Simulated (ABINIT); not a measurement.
## Electronic-structure run, with input and output: Bi₂Te₂Se (part 3 of 3)

Bi₂Te₂Se (5 atoms in the cell); Kohn-Sham DFT of a periodic cell, r2SCAN, JTH PAW PBE v2.0, no spin polarisation (ABINIT 10.8.3); cutoff 707.5 eV, 6×6×6 k-mesh, fermi-dirac of 0.05 eV. The structure derives from a Materials Project entry.

Geometry of the input (Å; fractional positions):
```
2.1610  1.2476  10.5856
-2.1610  1.2476  10.5856
0.0000  -2.4953  10.5856
Bi 0.3917  0.3917  0.3917
Bi 0.6083  0.6083  0.6083
Te 0.7804  0.7804  0.7804
Te 0.2196  0.2196  0.2196
Se 0.0000  0.0000  0.0000
```

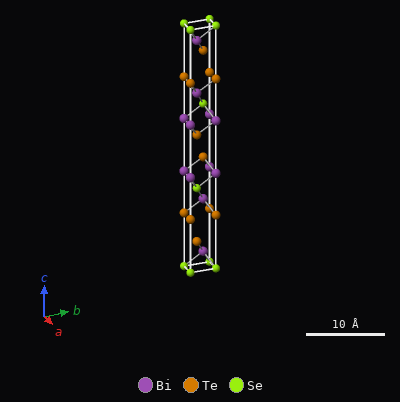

Figure 1. The structure (ball-and-stick view of the cell 3 times as large as that of the calculation, set on its symmetry axes, seen slightly off an axis). An atom can appear more than once, as a periodic image.

## Log, continued
```
  7.60E-12  6.45E-12  8.03E-12  5.74E-12  9.27E-12  7.76E-12  3.38E-12  4.88E-12
  3.12E-05  8.46E-06  1.18E-04
 -9.0355E-01 -9.0332E-01 -9.0284E-01 -9.0279E-01 -9.0266E-01 -9.0260E-01
 -9.0228E-01 -9.0226E-01 -9.0221E-01 -9.0214E-01 -5.0314E-01 -4.5748E-01
 -4.4997E-01 -4.0692E-01 -4.0129E-01 -2.1639E-01 -1.5850E-01 -1.5584E-01
 -1.4961E-01 -1.2138E-01 -1.1771E-01 -9.3550E-02 -7.5479E-02 -5.5545E-02
  2.4852E-02  4.6420E-02  8.0334E-02  9.5295E-02  1.1270E-01  1.1632E-01
  1.3057E-01  1.9164E-01  3.0132E-01  3.0253E-01  3.1174E-01
 Non-SCF case, kpt   13 (  0.50000  0.05864 -0.05864), residuals and eigenvalues=
  4.01E-12  3.42E-12  2.72E-12  2.52E-12  6.93E-12  3.98E-12  9.48E-12  4.40E-12
  5.55E-12  2.47E-12  2.10E-12  2.71E-12  2.81E-12  2.04E-12  2.38E-12  4.16E-12
  5.19E-12  5.18E-12  8.06E-12  5.83E-12  6.46E-12  7.95E-12  3.13E-12  7.46E-12
  7.77E-12  7.30E-12  5.84E-12  8.04E-12  6.26E-12  9.50E-12  6.18E-12  9.60E-12
  1.48E-07  2.65E-05  4.36E-05
 -9.0349E-01 -9.0327E-01 -9.0285E-01 -9.0279E-01 -9.0265E-01 -9.0262E-01
 -9.0231E-01 -9.0228E-01 -9.0222E-01 -9.0215E-01 -5.0194E-01 -4.5506E-01
 -4.4796E-01 -4.0845E-01 -4.0476E-01 -2.1402E-01 -1.6751E-01 -1.6505E-01
 -1.4754E-01 -1.1648E-01 -1.1261E-01 -9.1947E-02 -8.8110E-02 -5.9588E-02
  4.4933E-02  5.1628E-02  7.9585E-02  1.0253E-01  1.0268E-01  1.1747E-01
  1.4128E-01  1.8607E-01  2.8797E-01  3.0362E-01  3.0694E-01
 Non-SCF case, kpt   14 (  0.50000  0.08796 -0.08796), residuals and eigenvalues=
  3.96E-12  8.35E-12  9.06E-12  3.68E-12  6.56E-12  9.78E-12  4.96E-12  2.61E-12
  8.34E-12  6.94E-12  3.44E-12  2.77E-12  1.81E-12  2.44E-12  6.26E-12  5.86E-12
  8.48E-12  6.72E-12  4.42E-12  4.01E-12  8.11E-12  7.08E-12  9.88E-12  7.69E-12
  6.54E-12  6.46E-12  6.82E-12  7.61E-12  9.54E-12  7.10E-12  8.79E-12  4.81E-12
  9.84E-09  1.40E-06  2.50E-05
 -9.0341E-01 -9.0321E-01 -9.0291E-01 -9.0273E-01 -9.0269E-01 -9.0259E-01
 -9.0236E-01 -9.0232E-01 -9.0223E-01 -9.0217E-01 -5.0016E-01 -4.5111E-01
 -4.4473E-01 -4.1120E-01 -4.1017E-01 -2.1023E-01 -1.7549E-01 -1.7486E-01
 -1.4500E-01 -1.1920E-01 -1.1459E-01 -9.3135E-02 -8.5235E-02 -6.4799E-02
  6.0197E-02  6.2609E-02  8.1553E-02  9.4552E-02  1.0468E-01  1.1929E-01
  1.5835E-01  1.8627E-01  2.7053E-01  2.8812E-01  2.9886E-01
 Non-SCF case, kpt   15 (  0.50000  0.11729 -0.11729), residuals and eigenvalues=
  4.59E-12  6.10E-12  3.94E-12  2.17E-12  8.71E-12  2.15E-12  4.51E-12  5.48E-12
  9.77E-12  5.03E-12  3.46E-12  3.45E-12  8.49E-12  2.57E-12  8.04E-12  8.01E-12
  5.34E-12  5.20E-12  8.65E-12  7.88E-12  8.05E-12  5.24E-12  8.10E-12  3.67E-12
  6.42E-12  4.16E-12  3.54E-12  9.35E-12  4.82E-12  5.04E-12  7.39E-12  7.52E-12
  2.08E-10  2.12E-09  6.95E-07
 -9.0331E-01 -9.0316E-01 -9.0299E-01 -9.0273E-01 -9.0266E-01 -9.0255E-01
 -9.0242E-01 -9.0237E-01 -9.0223E-01 -9.0218E-01 -4.9819E-01 -4.4585E-01
 -4.4057E-01 -4.1677E-01 -4.1530E-01 -2.0545E-01 -1.8385E-01 -1.7964E-01
 -1.4583E-01 -1.2920E-01 -1.1511E-01 -9.6924E-02 -7.3458E-02 -6.6785E-02
  5.3857E-02  7.2454E-02  8.5985E-02  1.0195E-01  1.0399E-01  1.2116E-01
  1.8196E-01  1.9580E-01  2.5290E-01  2.6577E-01  2.8411E-01
 Non-SCF case, kpt   16 (  0.50000  0.14661 -0.14661), residuals and eigenvalues=
  5.28E-12  4.63E-12  7.63E-12  9.39E-12  5.33E-12  3.51E-12  9.57E-12  5.45E-12
  5.00E-12  6.91E-12  2.55E-12  3.42E-12  2.03E-12  4.54E-12  9.19E-12  2.41E-12
  6.92E-12  3.59E-12  6.52E-12  4.43E-12  7.81E-12  3.37E-12  7.21E-12  7.37E-12
  7.15E-12  1.00E-11  8.21E-12  5.08E-12  6.08E-12  6.16E-12  8.22E-12  7.61E-12
  5.01E-11  5.49E-10  1.33E-07
 -9.0322E-01 -9.0313E-01 -9.0308E-01 -9.0276E-01 -9.0257E-01 -9.0251E-01
 -9.0248E-01 -9.0241E-01 -9.0223E-01 -9.0220E-01 -4.9663E-01 -4.3991E-01
 -4.3672E-01 -4.2260E-01 -4.2043E-01 -2.0101E-01 -1.8731E-01 -1.8242E-01
 -1.5459E-01 -1.2763E-01 -1.2336E-01 -9.6000E-02 -6.5581E-02 -6.2598E-02
  4.2150E-02  7.0187E-02  8.4218E-02  1.0274E-01  1.2246E-01  1.2523E-01
  2.0805E-01  2.1151E-01  2.4083E-01  2.4386E-01  2.6585E-01
 Non-SCF case, kpt   17 (  0.50000  0.17593 -0.17593), residuals and eigenvalues=
  2.60E-12  3.92E-12  9.07E-12  5.10E-12  8.51E-12  7.48E-12  3.71E-12  7.72E-12
  6.49E-12  9.94E-12  3.29E-12  3.25E-12  9.91E-12  8.11E-12  5.46E-12  7.46E-12
  4.98E-12  7.90E-12  6.27E-12  5.74E-12  6.35E-12  3.61E-12  8.21E-12  8.38E-12
  6.76E-12  5.70E-12  5.56E-12  8.16E-12  9.09E-12  7.54E-12  8.87E-12  2.54E-10
  1.06E-09  2.19E-08  1.36E-06
 -9.0318E-01 -9.0313E-01 -9.0311E-01 -9.0277E-01 -9.0253E-01 -9.0252E-01
 -9.0249E-01 -9.0243E-01 -9.0223E-01 -9.0221E-01 -4.9633E-01 -4.3772E-01
 -4.3655E-01 -4.2349E-01 -4.2216E-01 -1.9855E-01 -1.8519E-01 -1.8383E-01
 -1.6078E-01 -1.3533E-01 -1.2135E-01 -9.0970E-02 -6.3558E-02 -5.5585E-02
  3.3822E-02  6.0062E-02  8.1438E-02  1.0389E-01  1.3133E-01  1.3558E-01
  2.0661E-01  2.2410E-01  2.3996E-01  2.4563E-01  2.5677E-01

Result for kinetic energy density :

--------------------------------------------------------------------------------
 Total kinetic energy density [Ha/Bohr^3]
)     Maximum=    2.2015E-01  at reduced coord.    0.0000    0.0000    0.0000
)     Minimum=    4.1452E-04  at reduced coord.    0.5037    0.4963    0.4963
   Integrated=    1.7414E+01
--------------------------------------------------------------------------------

--- !ResultsGS
iteration_state: {dtset: 2, }
comment   : Summary of ground state results
lattice_vectors:
- [  4.0836391,   2.3576901,  20.0038306, ]
- [ -4.0836391,   2.3576901,  20.0038306, ]
- [  0.0000000,  -4.7153803,  20.0038306, ]
lattice_lengths: [  20.55208,   20.55208,   20.55208, ]
lattice_angles: [ 22.922,  22.922,  22.922, ] # degrees, (23, 13, 12)
lattice_volume:   1.1555760E+03
convergence: {deltae:  0.000E+00, res2:  0.000E+00, residm:  9.999E-12, diffor:  0.000E+00, }
etotal    :  -7.87008785E+00
entropy   :   0.00000000E+00
fermie    :  -1.95856593E-02
cartesian_stress_tensor: null
pressure_GPa: null
xred      :
- [  3.9172E-01,   3.9172E-01,   3.9172E-01, Bi]
- [  6.0828E-01,   6.0828E-01,   6.0828E-01, Bi]
- [  7.8040E-01,   7.8040E-01,   7.8040E-01, Te]
- [  2.1960E-01,   2.1960E-01,   2.1960E-01, Te]
- [  0.0000E+00,   0.0000E+00,   0.0000E+00, Se]
cartesian_forces: null
force_length_stats: {min: null, max: null, mean: null, }
...

 Integrated electronic density in atomic spheres:
 ------------------------------------------------
 Atom  Sphere_radius  Integrated_density
    1        2.41231         12.05511583
    2        2.41231         12.05511583
    3        2.31107          3.09851379
    4        2.31107          3.09851379
    5        2.21132          3.92767426

================================================================================

 ----iterations are completed or convergence reached----

 Mean square residual over all n,k,spin=   62.737E-13; max=  99.992E-13
 reduced coordinates (array xred) for    5 atoms
       0.391721240079      0.391721240079      0.391721240079
       0.608278759921      0.608278759921      0.608278759921
       0.780404869796      0.780404869796      0.780404869796
       0.219595130204      0.219595130204      0.219595130204
       0.000000000000      0.000000000000      0.000000000000

 cartesian coordinates (angstrom) at end:
    1     -0.00000000000000     0.00000000000000    12.43977929660736
    2      0.00000000000000    -0.00000000000000    19.31693446778700
    3     -0.00000000000000     0.00000000000000    24.78309407045849
    4      0.00000000000000    -0.00000000000000     6.97361969393588
    5      0.00000000000000     0.00000000000000     0.00000000000000
 length scales= 20.552081361780 20.552081361780 20.552081361780 bohr
              = 10.875693085900 10.875693085900 10.875693085900 angstroms
 Eigenvalues (   eV  ) for nkpt=  17  k points:
 kpt#   1, nband= 35, wtk=  1.00000, kpt=  0.0000  0.0000  0.0000 (reduced coord)
 -24.57371  -24.57371  -24.57121  -24.57121  -24.56289  -24.56103  -24.55911  -24.55911
 -24.55489  -24.55489  -14.99962  -13.76743  -12.88208   -9.79406   -9.30459   -2.78394
  -2.78394   -2.76261   -2.69170   -2.02858   -2.02858   -1.62693   -1.62693   -0.90615
  -0.17828    0.59985    0.59985    1.54620    1.82790    1.82790    5.50414    6.15416
   6.22672    6.22672    6.37943
 kpt#   2, nband= 35, wtk=  1.00000, kpt=  0.0500  0.0000  0.0000 (reduced coord)
 -24.57397  -24.57338  -24.57139  -24.57091  -24.56269  -24.56089  -24.55931  -24.55917
 -24.55512  -24.55488  -14.97891  -13.74565  -12.86876   -9.80516   -9.33312   -3.12778
  -2.85398   -2.84649   -2.45074   -2.02056   -1.98568   -1.86056   -1.67369   -0.96941
   0.05665    0.67778    0.69190    1.65689    1.76322    1.84098    5.51476    5.74804
   6.25340    6.38928    6.46989
 kpt#   3, nband= 35, wtk=  1.00000, kpt=  0.1000  0.0000  0.0000 (reduced coord)
 -24.57463  -24.57217  -24.57193  -24.56980  -24.56213  -24.56082  -24.55936  -24.55934
 -24.55564  -24.55480  -14.91723  -13.68079  -12.82974   -9.84197   -9.41696   -3.47856
  -3.20004   -3.00236   -2.54122   -2.06112   -2.04030   -1.82154   -1.74837   -1.19408
   0.42549    0.87404    1.02194    1.55314    1.88319    1.98704    5.21316    5.55313
   6.33453    6.33784    6.59705
 kpt#   4, nband= 35, wtk=  1.00000, kpt=  0.1500  0.0000  0.0000 (reduced coord)
 -24.57589  -24.57282  -24.57050  -24.56825  -24.56202  -24.56083  -24.55950  -24.55865
 -24.55624  -24.55468  -14.81603  -13.57434  -12.76779   -9.91547   -9.54920   -3.85923
  -3.54515   -3.20140   -3.02317   -2.22292   -1.95747   -1.76310   -1.66759   -1.46962
   0.65352    1.10397    1.22707    1.68795    1.97026    2.33984    4.76855    5.47956
   6.48709    6.49222    6.67237
 kpt#   5, nband= 35, wtk=  1.00000, kpt=  0.2000  0.0000  0.0000 (reduced coord)
 -24.57756  -24.57406  -24.56856  -24.56640  -24.56307  -24.56002  -24.55934  -24.55788
 -24.55600  -24.55447  -14.67805  -13.42912  -12.68769  -10.04320   -9.71491   -4.29728
  -3.78870   -3.46022   -3.41027   -2.43869   -1.99445   -1.91517   -1.75924   -1.35362
   0.58040    1.27541    1.44436    1.91723    2.13426    2.80824    4.37699    5.53978
   6.56029    6.74182    6.92794
 kpt#   6, nband= 35, wtk=  1.00000, kpt=  0.2500  0.0000  0.0000 (reduced coord)
 -24.57970  -24.57558  -24.56684  -24.56459  -24.56426  -24.56017  -24.55852  -24.55686
 -24.55453  -24.55405  -14.50790  -13.25001  -12.59640  -10.23656   -9.89861   -4.73779
  -3.96082   -3.77905   -3.60888   -2.65345   -2.39182   -1.90586   -1.76618   -1.30937
   0.48976    1.34674    1.60519    2.09347    2.37615    3.26015    4.07193    5.77810
   6.20335    7.14239    7.16667
 kpt#   7, nband= 35, wtk=  1.00000, kpt=  0.3000  0.0000  0.0000 (reduced coord)
 -24.58193  -24.57719  -24.56589  -24.56538  -24.56310  -24.56088  -24.55693  -24.55529
 -24.55336  -24.55274  -14.31323  -13.04538  -12.50309  -10.47845  -10.10060   -5.13445
  -4.13233   -3.91878   -3.78439   -2.84460   -2.76524   -1.95536   -1.78464   -1.38439
   0.49047    1.34758    1.64637    2.28130    2.64179    3.51233    3.86542    5.78839
   6.28196    7.38234    7.59461
 kpt#   8, nband= 35, wtk=  1.00000, kpt=  0.3500  0.0000  0.0000 (reduced coord)
 -24.58407  -24.57870  -24.56633  -24.56567  -24.56193  -24.56167  -24.55507  -24.55376
 -24.55240  -24.55106  -14.10686  -12.83044  -12.41823  -10.72792  -10.32582   -5.46254
  -4.25740   -3.94577   -3.92821   -3.09117   -3.00097   -2.10311   -1.80830   -1.45940
   0.50320    1.31760    1.72574    2.40116    2.87883    3.52450    3.73118    5.54266
   6.84348    7.65755    7.81521
 kpt#   9, nband= 35, wtk=  1.00000, kpt=  0.4000  0.0000  0.0000 (reduced coord)
 -24.58581  -24.57993  -24.56706  -24.56573  -24.56228  -24.56116  -24.55348  -24.55251
 -24.55135  -24.54967  -13.91077  -12.63453  -12.34916  -10.93429  -10.56366   -5.70736
  -4.29295   -4.03458   -3.95132   -3.33702   -3.11623   -2.31561   -1.83046   -1.48333
   0.47828    1.28212    1.89406    2.45306    3.05829    3.40740    3.59366    5.39155
   7.42972    7.96109    8.05231
 kpt#  10, nband= 35, wtk=  1.00000, kpt=  0.4500  0.0000  0.0000 (reduced coord)
 -24.58696  -24.58073  -24.56747  -24.56584  -24.56266  -24.56074  -24.55242  -24.55174
 -24.55056  -24.54881  -13.76083  -12.50717  -12.29222  -11.04554  -10.77939   -5.85878
  -4.24440   -4.09978   -4.01313   -3.45553   -3.18669   -2.50197   -1.84587   -1.48294
   0.44029    1.25576    2.09180    2.47097    3.16800    3.24650    3.47656    5.32030
   7.95320    8.13453    8.37307
 kpt#  11, nband= 35, wtk=  1.00000, kpt=  0.5000  0.0000  0.0000 (reduced coord)
 -24.58737  -24.58098  -24.56762  -24.56586  -24.56272  -24.56060  -24.55202  -24.55143
 -24.55024  -24.54852  -13.70277  -12.47102  -12.26278  -11.05949  -10.88719   -5.91007
  -4.13643   -4.13391   -4.12174   -3.47507   -3.21038   -2.57796   -1.85137   -1.48058
   0.42345    1.24617    2.19122    2.47512    3.15707    3.20469    3.43391    5.30038
   8.16911    8.35270    8.55801
 kpt#  12, nband= 35, wtk=  1.00000, kpt=  0.5000  0.0293 -0.0293 (reduced coord)
 -24.58686  -24.58058  -24.56740  -24.56622  -24.56263  -24.56093  -24.55236  -24.55163
 -24.55039  -24.54859  -13.69126  -12.44877  -12.24427  -11.07277  -10.91960   -5.88822
  -4.31296   -4.24061   -4.07113   -3.30293   -3.20314   -2.54564   -2.05389   -1.51144
   0.67626    1.26315    2.18599    2.59311    3.06675    3.16536    3.55309    5.21476
   8.19936    8.23215    8.48281
 kpt#  13, nband= 35, wtk=  1.00000, kpt=  0.5000  0.0586 -0.0586 (reduced coord)
 -24.58533  -24.57934  -24.56773  -24.56608  -24.56238  -24.56142  -24.55320  -24.55223
 -24.55067  -24.54878  -13.65851  -12.38273  -12.18958  -11.11450  -11.01411   -5.82374
  -4.55829   -4.49127   -4.01472   -3.16967   -3.06432   -2.50202   -2.39759   -1.62146
   1.22268    1.40487    2.16561    2.78994    2.79410    3.19649    3.84444    5.06321
   7.83600    8.26198    8.35232
 kpt#  14, nband= 35, wtk=  1.00000, kpt=  0.5000  0.0880 -0.0880 (reduced coord)
 -24.58309  -24.57773  -24.56946  -24.56462  -24.56336  -24.56078  -24.55452  -24.55332
 -24.55094  -24.54916  -13.61008  -12.27533  -12.10164  -11.18934  -11.16140   -5.72066
  -4.77523   -4.75809   -3.94560   -3.24372   -3.11819   -2.53434   -2.31935   -1.76327
   1.63804    1.70368    2.21916    2.57290    2.84836    3.24597    4.30882    5.06879
   7.36153    7.84027    8.13245
 kpt#  15, nband= 35, wtk=  1.00000, kpt=  0.5000  0.1173 -0.1173 (reduced coord)
 -24.58042  -24.57617  -24.57169  -24.56463  -24.56260  -24.55954  -24.55608  -24.55468
 -24.55104  -24.54965  -13.55639  -12.13226  -11.98848  -11.34098  -11.30091   -5.59050
  -5.00276   -4.88828   -3.96828   -3.51565   -3.13237   -2.63744   -1.99889   -1.81733
   1.46553    1.97158    2.33978    2.77414    2.82973    3.29695    4.95143    5.32806
   6.88173    7.23189    7.73108
 kpt#  16, nband= 35, wtk=  1.00000, kpt=  0.5000  0.1466 -0.1466 (reduced coord)
 -24.57774  -24.57532  -24.57411  -24.56548  -24.56025  -24.55852  -24.55764  -24.55595
 -24.55089  -24.55023  -13.51399  -11.97048  -11.88375  -11.49954  -11.44053   -5.46966
  -5.09701   -4.96384   -4.20666   -3.47295   -3.35677   -2.61230   -1.78454   -1.70339
   1.14695    1.90988    2.29170    2.79581    3.33226    3.40774    5.66138    5.75541
   6.55335    6.63581    7.23425
 kpt#  17, nband= 35, wtk=  1.00000, kpt=  0.5000  0.1759 -0.1759 (reduced coord)
 -24.57676  -24.57538  -24.57484  -24.56560  -24.55915  -24.55887  -24.55798  -24.55626
 -24.55083  -24.55041  -13.50588  -11.91098  -11.87901  -11.52366  -11.48768   -5.40273
  -5.03934   -5.00214   -4.37495   -3.68239   -3.30219   -2.47542   -1.72950   -1.51253
   0.92035    1.63437    2.21605    2.82686    3.57369    3.68934    5.62209    6.09815
   6.52962    6.68406    6.98716

== END DATASET(S) ==============================================================
================================================================================

 -outvars: echo values of variables after computation  --------
            acell      2.0552081362E+01  2.0552081362E+01  2.0552081362E+01 Bohr
           etotal1    -7.8700878470E+00
            fcart1     3.1699625332E-19 -2.7253772517E-19  6.8714092256E-04
                      -9.9267574591E-20 -3.1038883128E-20 -6.8714092256E-04
                      -6.0776961987E-20  5.2140477658E-20 -2.5116285330E-04
                      -4.8975621601E-20  1.8638400029E-19  2.5116285330E-04
                      -1.0797609514E-19  6.5052130349E-20  2.1684043450E-20
            rprim      1.9869710780E-01  1.1471782870E-01  9.7332383060E-01
                      -1.9869710780E-01  1.1471782870E-01  9.7332383060E-01
                       0.0000000000E+00 -2.2943565740E-01  9.7332383060E-01
           strten1     4.2954168359E-06  4.2954121194E-06  6.4301108756E-06
                       0.0000000000E+00  0.0000000000E+00  0.0000000000E+00
           xangst     -5.2085299285E-17  5.1293827618E-17  1.2439779297E+01
                       4.4714542061E-17 -1.0575137665E-16  1.9316934468E+01
                      -1.5593270234E-17  3.4987374264E-17  2.4783094070E+01
                       1.9278648846E-17 -7.7585997464E-18  6.9736196939E+00
                       0.0000000000E+00  0.0000000000E+00  0.0000000000E+00
             xred      3.9172124008E-01  3.9172124008E-01  3.9172124008E-01
                       6.0827875992E-01  6.0827875992E-01  6.0827875992E-01
                       7.8040486980E-01  7.8040486980E-01  7.8040486980E-01
                       2.1959513020E-01  2.1959513020E-01  2.1959513020E-01
                       0.0000000000E+00  0.0000000000E+00  0.0000000000E+00
 Calculation completed.
```

## Key numbers

| quantity | value |
| --- | --- |
| outcome | converged |
| space group (tolerance 0.01 Å) | R-3m (166) |
| electrons treated | 48 |
| free energy | −214.1560 eV |
| Fermi energy | −0.533 eV |
| gap on the k-point mesh | 0.73 eV |
| gap on the band path | 0.73 eV |
| pressure | −0.15 GPa |
| largest force (length of the vector) | 0.035 eV/Å |

Spin–orbit coupling is left out, which matters for Bi.

Hardware used: 4 MPI ranks of Arm Neoverse V2. The host was shared with other jobs.
